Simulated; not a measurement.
Consider I.

Input file:

```
crystal:
  lattice:
    - [3.635035, -2.39502, 0.0]
    - [3.635035, 2.39502, 0.0]
    - [0.0, 0.0, 9.79344]
  atoms:
    - { symbol: I, position: [0.6493, 0.3507, 0.3844] }
    - { symbol: I, position: [0.1493, 0.8507, 0.1156] }
    - { symbol: I, position: [0.3507, 0.6493, 0.6156] }
    - { symbol: I, position: [0.8507, 0.1493, 0.8844] }
hamiltonian:
  xc: pbesol
  pseudopotentials: { kind: paw }
  dispersion: d4
kpoints:
  mp_grid: { grid: [7, 7, 3] }
scf:
  occupations: { method: fermi_dirac, width: 0.05 }
output:
  forces: true
  stress: true
  eigenvalues: true
  write_density: true
  write_potential: true
  elf: true
  volumetric_format: npy
relax:
  f_tol: 0.01
  max_steps: 40
  cell: { stress_tol: 0.05 }
```

Command:

```sh
dft run input.yaml --threads 2 --pin off --max-ram 5632MiB --backend cpu --events-out ev --progress --plain --runs-dir out
```

Below, planes, directions and counts refer to the conventional cell (a = 7.11 Å, b = 4.34 Å, c = 9.53 Å, α = 90.00°, β = 90.00°, γ = 90.00°).

The fields are those of the run's last geometry, not of the input's.

Space group Cmce.

These are results of Kohn-Sham DFT of a periodic cell, PBEsol with D4, built-in PAW, not measurements.

Question: What can the converged valence pseudo-density and electron localisation function tell about the bonding?

Answer: I–I (2.81 Å): ρ is about 0.42 e/Å³ halfway; the ELF reaches about 0.60 near the midpoint.

Question: Does the calculation give a band gap?

Answer: It is gapped, with a Kohn–Sham gap of 0.74 eV on the k-point mesh, an upper bound to the gap of this method.

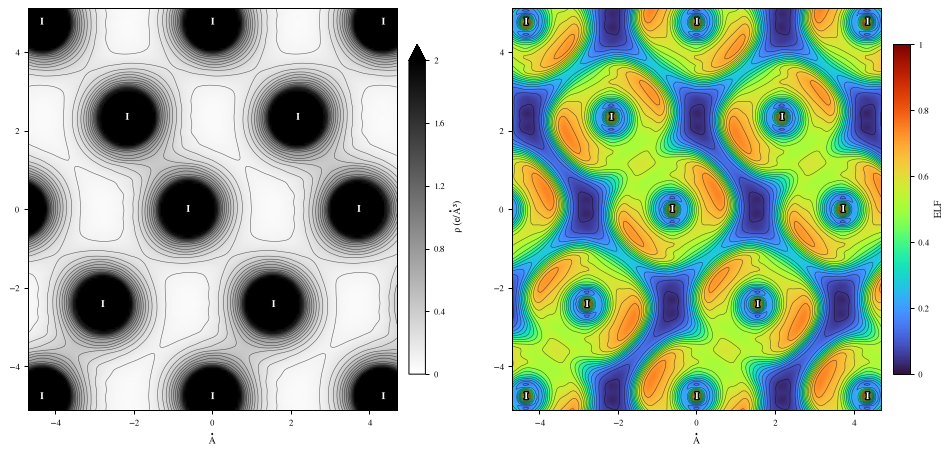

Computed valence pseudo-density and electron localisation function on the (100) plane of the conventional cell, in this order. 

In a PAW calculation such maps are meaningful between the atoms, not at the nuclei.

Timing: the PBEsol+D4 cell relaxation behind this (4 atoms in its input) needed 57 s on 2 threads of Arm Neoverse V2, with a peak memory of 0.51 GiB. The host was shared, so the time is rough. The program was a development build.
